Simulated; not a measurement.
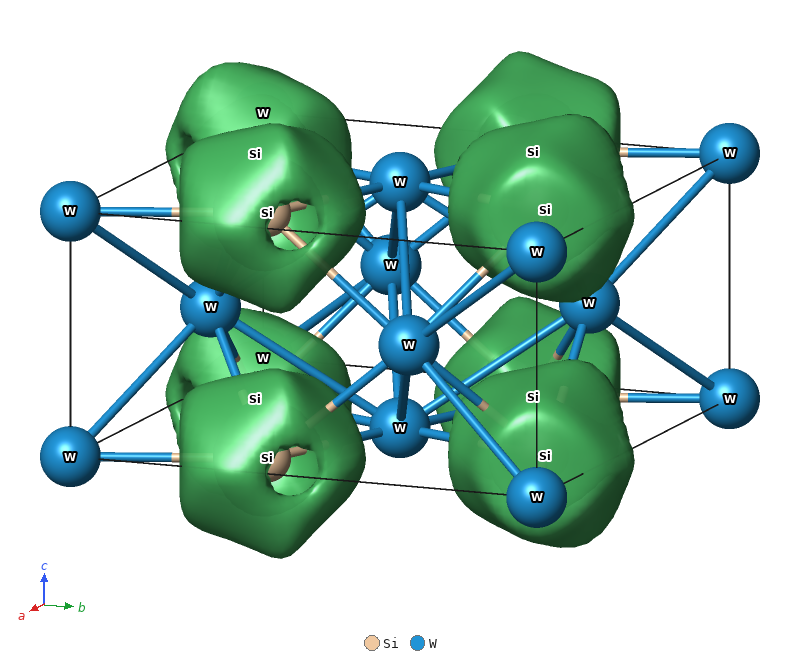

The picture shows: Si2W3. Isosurface of the electron localisation function at 0.55 (green), seen slightly off an axis. Only the valence region is drawn (cores and ρ < 0.01 e/Å³ removed). Sticks mark near contacts.

Space group P4/mbm; a cell that goes back to a database of computed crystals (as listed there, or changed since), not necessarily the ambient phase.

Computed with DFT PBEsol, scalar-relativistic, plane waves, PAW.

### Where are the electrons localised?

At this value the surface marks out four regions wrapped around Si (the valence shell of each), counted in one cell of 10 atoms. Regions shared between cells count once.

Values along some short contacts:
Si–Si (2.50 Å): the ELF reaches about 0.50 near the midpoint. Si–W (2.52 Å): the ELF peaks at about 0.65 in the valence shell of Si, 0.9 Å from its nucleus, and is about 0.40 at the midpoint.

### Does the calculation make it a metal, or give it a gap?

It is metallic or semimetallic at this level of theory: no gap opens.

A run of the PBEsol cell relaxation behind this (10 atoms in its input) took 4.2 min of wall time on 2 threads of AMD EPYC (Zen 3), with a peak memory of 0.73 GiB. The host was shared with other jobs. The program was a development build.
